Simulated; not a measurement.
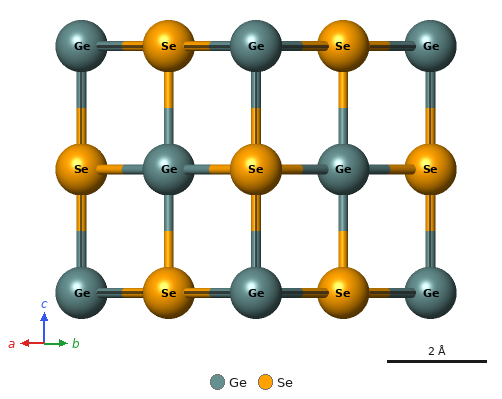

Shown here is a ball-and-stick view of the crystal, taken along [110]. Atoms at the boundary of the conventional unit cell (the box) are drawn once for each face, edge or corner they touch.

Cell constants: a = 5.019 Å, b = 5.019 Å, c = 5.019 Å, α = 90.00°, β = 90.00°, γ = 90.00°.

A stick is drawn for Ge–Se up to 3.12 Å (cut-off distances).

The composition is GeSe.

Question: What are the crystal system and the lattice centring?

Answer: Face-centred cubic.

Question: What is the coordination of Se?

Answer: Six Ge in an octahedral arrangement at about 2.5 Å.

Question: What is the topology of the bonding, in broad terms?

Answer: The bonds build a three-dimensional framework.

The cell started as a structure listed in the Materials Project. It was relaxed with DFT LDA, scalar-relativistic, plane waves, PAW under a constraint or pressure on the cell, so some stress remains.

At this level of theory the cell isn't at rest (compressed, at 35 GPa), so its distances can differ from those at equilibrium, the more so the softer the solid.

Time and hardware: the LDA cell relaxation behind this (2 atoms in its input) took 24 s on one thread of Arm Neoverse V1, with a peak memory of 0.36 GiB. Command: `dft run input.yaml --threads 1 --pin off --max-ram 3072MiB --backend cpu --events-out ev --progress --plain --runs-dir out`. The host was shared, so the time is rough. The program was a development build.
